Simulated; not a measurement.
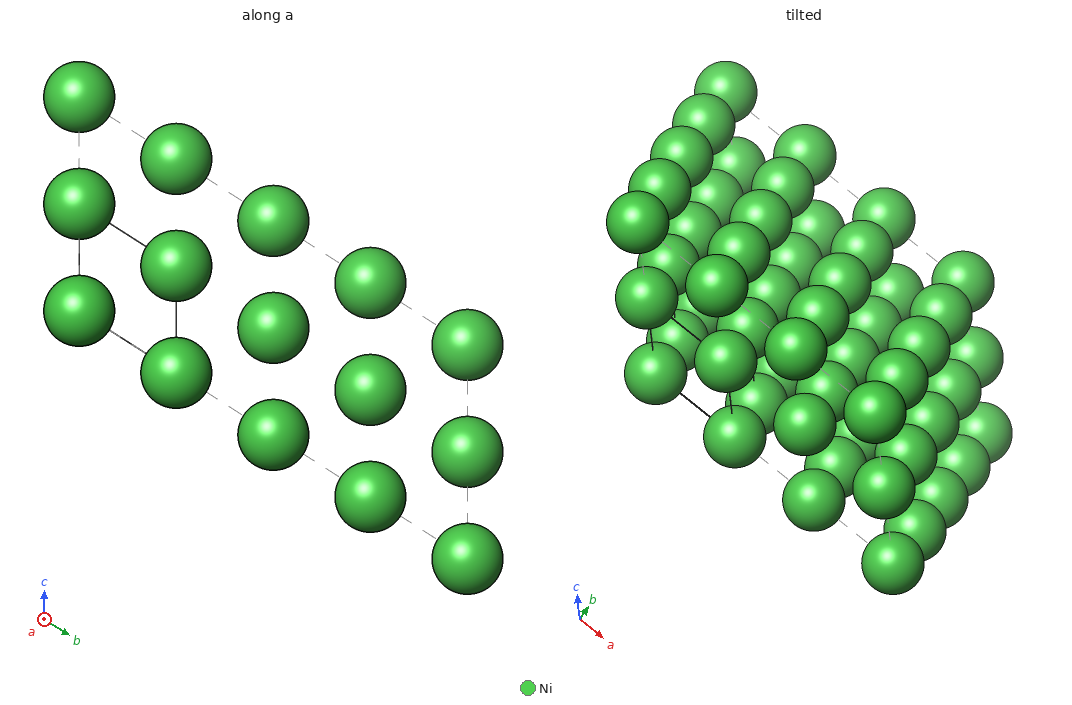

An orthographic spheres-only view of the structure, along the a axis and slightly off an axis. Shown are 3×4×2 repeats of the simulation cell, one of them outlined in solid lines.

Input deck:
```yaml
crystal:
  lattice:
    - [-1.2730182324, 1.2730182324, 1.4944127076]
    - [1.2730182324, -1.2730182324, 1.4944127076]
    - [1.2730182324, 1.2730182324, -1.4944127076]
  atoms:
    - { symbol: Ni, position: [0.0, 0.0, 0.0], spin: 0.59 }
basis:
  ecutwfc: 420
kpoints:
  mp_grid: { grid: [24, 24, 24] }
hamiltonian:
  xc: pbe
scf:
  occupations: { method: gaussian, width: 0.15 }
output:
  forces: true
  stress: true
  eigenvalues: true
  populations: true
magnetization:
  spin_polarized: true
```

Results below were computed with DFT PBE, scalar-relativistic, plane waves, PAW; the settings were a cutoff energy of 420 eV, the zone sampled with 24×24×24 points, Gaussian smearing of 0.15 eV, collinear spins.

**What does the calculation say: metal or gapped?**

No gap: in this calculation bands cross the Fermi level.

**What is the pressure at this volume?**

The computed pressure is 32.4 GPa (compressed: it would expand). The stress isn't hydrostatic: its largest component is 40.5 GPa in size.

**Does the cell carry magnetic moments?**

Yes: the net moment is 0.6 μB and the absolute magnetisation 0.6 μB for the cell drawn.

It goes back to a structure listed in the Materials Project. The cell was then strained or its atoms displaced on purpose. It was run through an electronic-structure code as a DFT input.

At this level of theory the cell isn't at rest (compressed, at 32 GPa), so its distances can differ from those at equilibrium, the more so the softer the solid, and its magnetic state may change on relaxation.

Cost: the PBE single point behind this took 29 s of wall time on one thread (processor not recorded). The program was a development build.
